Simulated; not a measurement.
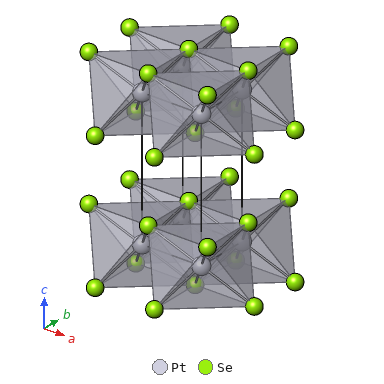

System: PtSe₂, space group P-3m1 (No. 164). The picture shows the conventional cell.

The given structure:
```yaml
crystal:
  lattice:
    - [3.71660, 0.00000, 0.00000]
    - [-1.85830, 3.21867, 0.00000]
    - [0.00000, 0.00000, 5.82973]
  atoms:
    - { symbol: Pt, position: [0.00000, 0.00000, 0.00000] }
    - { symbol: Se, position: [0.33333, 0.66667, 0.22497] }
    - { symbol: Se, position: [0.66667, 0.33333, 0.77503] }
```

Input of one of the runs behind the figure:
```
crystal:
  lattice:
    - [3.7412142556, 0.0, 0.0]
    - [-1.8706071278, 3.2399865863, 0.0]
    - [0.0, 0.0, 5.868335465]
  atoms:
    - { symbol: Pt, position: [0.0, 0.0, 0.0] }
    - { symbol: Se, position: [0.3333333333, 0.6666666667, 0.2249744229] }
    - { symbol: Se, position: [0.6666666667, 0.3333333333, 0.7750255771] }
basis:
  ecutwfc: 500
  ecutrho_ratio: 4
kpoints:
  mp_grid: { grid: [8, 8, 4] }
hamiltonian:
  xc: r2scan
scf:
  occupations: { method: gaussian, width: 0.05 }
output:
  forces: true
  stress: true
  eigenvalues: true
relax:
  f_tol: 0.01
  max_steps: 40
  cell: { stress_tol: 0.1, fix: [volume] }
```

Command:
```bash
dft run input.yaml --threads 4 --pin off --max-ram 7168MiB --backend cpu --events-out ev --progress --plain --runs-dir out
```

Computed with an electronic-structure code: plane-wave density functional theory, PAW datasets, Gaussian smearing 0.05 eV: equation of state, the given cell scaled in volume with shape and atoms relaxed at each volume (as far as symmetry leaves them free). Level: r2SCAN, no spin polarisation.

| setting | value |
| --- | --- |
| PAW set | soft_2 |
| wave cutoff | 500 eV |
| k mesh | 8×8×4 |

V(given) is 23.25 Å³/atom.

What does the calculation give for the energy above the given cell and pressure against V/V(given)? The V/V(given) takes the values 0.96, 0.98, 1.00, 1.02, 1.04, 1.07.

The energy above the given cell is 1.67 meV/atom at V/V(given) 0.96 and 2.37 meV/atom at 1.07; the lowest computed point is at V/V(given) 1.00 (0.00 meV/atom), and no other minimum shows among the points. The pressure falls from 0.592 GPa at V/V(given) 0.96 to −0.488 GPa at 1.07, and changes sign near 1.00.

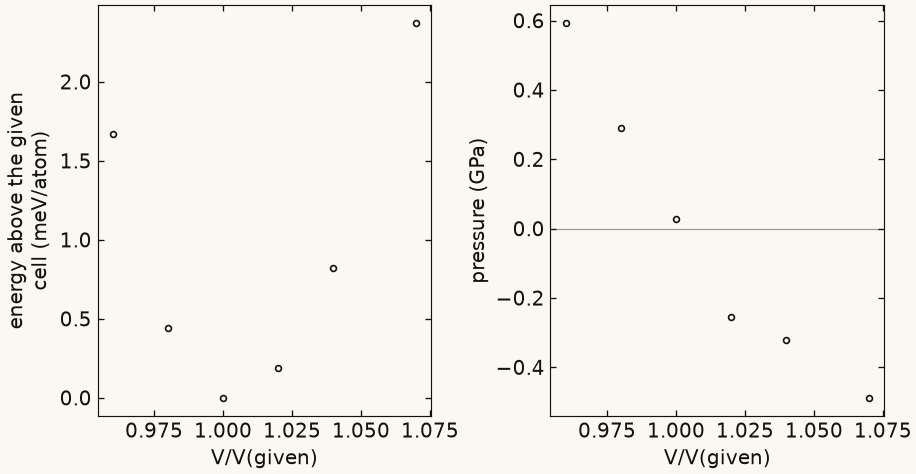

Caveats: no fit given, since scatter or the place of the minimum failed its tests.

Wall time of the runs with 3 atoms in the input, where recorded: r2SCAN fixed-volume relaxation (5 runs), 13 to 14 s each; r2SCAN single point, 18 s. They ran on 4 threads of Arm Neoverse V1. This isn't a like-for-like benchmark. The hosts were shared with other jobs. The program was a development build.
